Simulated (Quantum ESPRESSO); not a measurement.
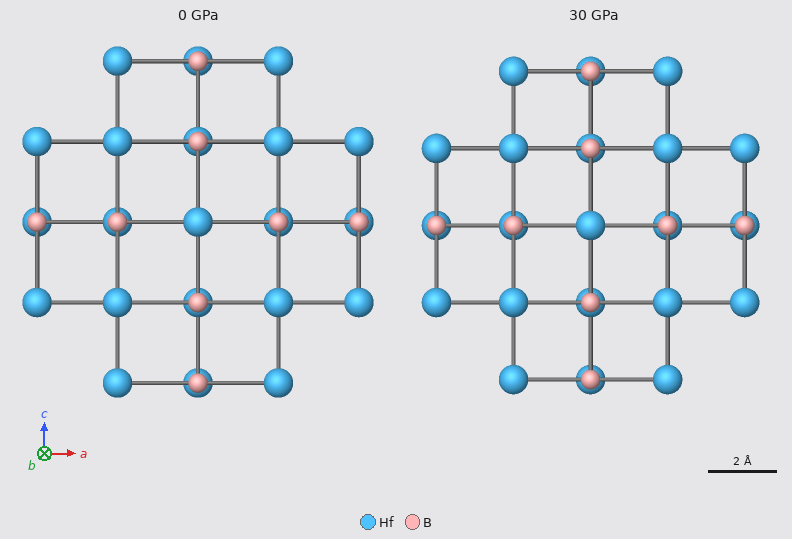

Solid HfB (set up in Fm-3m), relaxed (cell and atoms) at several target pressures. The picture shows the first and the last member. Style: ball-and-stick. Shown: the conventional cell (4 times the calculation's cell), along the b axis. Lengths and directions refer to the drawn axes.

Computed with Quantum ESPRESSO 7.5: PBEsol, GBRV 1.5 PBEsol. (plane-wave cutoff 707.5 eV; k-point mesh 10 × 10 × 10; occupations fermi-dirac; smearing width 0.05 eV; no spin polarisation)

```json
{"pressure (GPa)": "0", "volume (Å³/atom)": "13.789", "a (Å)": "4.796"}
{"pressure (GPa)": "2", "volume (Å³/atom)": "13.640", "a (Å)": "4.779"}
{"pressure (GPa)": "5", "volume (Å³/atom)": "13.430", "a (Å)": "4.754"}
{"pressure (GPa)": "10", "volume (Å³/atom)": "?", "a (Å)": "?"}
{"pressure (GPa)": "20", "volume (Å³/atom)": "12.566", "a (Å)": "4.650"}
{"pressure (GPa)": "30", "volume (Å³/atom)": "12.111", "a (Å)": "4.593"}
```

**One row is withheld. What does the calculation give there?**

Murnaghan's form V = V₀(1 + B′P/B₀)^(−1/B′), with V₀ = 13.789 Å³ from the row at zero pressure, fits the other rows with B₀ = 181 GPa and B′ = 3.65 (largest miss 0.002 Å³). At 10 GPa it gives 13.789 × (1 + 3.65 × 10/181)^(−1/3.65) = 13.112 Å³ per atom. The calculation gives 13.112 Å³/atom (a = 4.716 Å). The estimate is right to the digits shown. From the first member to the last: Hf–Hf 3.391 → 3.248 Å, B–Hf 2.398 → 2.296 Å.

The whole series:

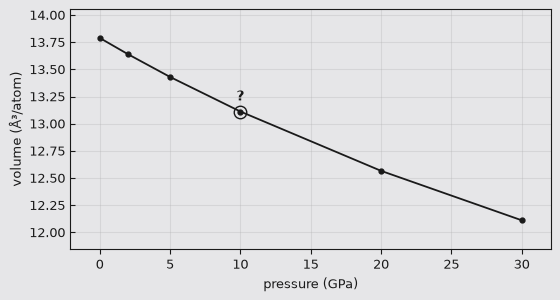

Whether another phase lies lower wasn't checked.

Run times: 6 timed runs behind this (PBEsol cell relaxation; inputs of 2 atoms) took 30 to 35 s of wall time each (median 32 s), on 2 MPI ranks of Arm Neoverse V2. Launch command: `OMP_NUM_THREADS=1 mpirun -n 2 pw.x -nk 2 -in pw.in > pw.out`. The hosts were shared, so the times are rough.
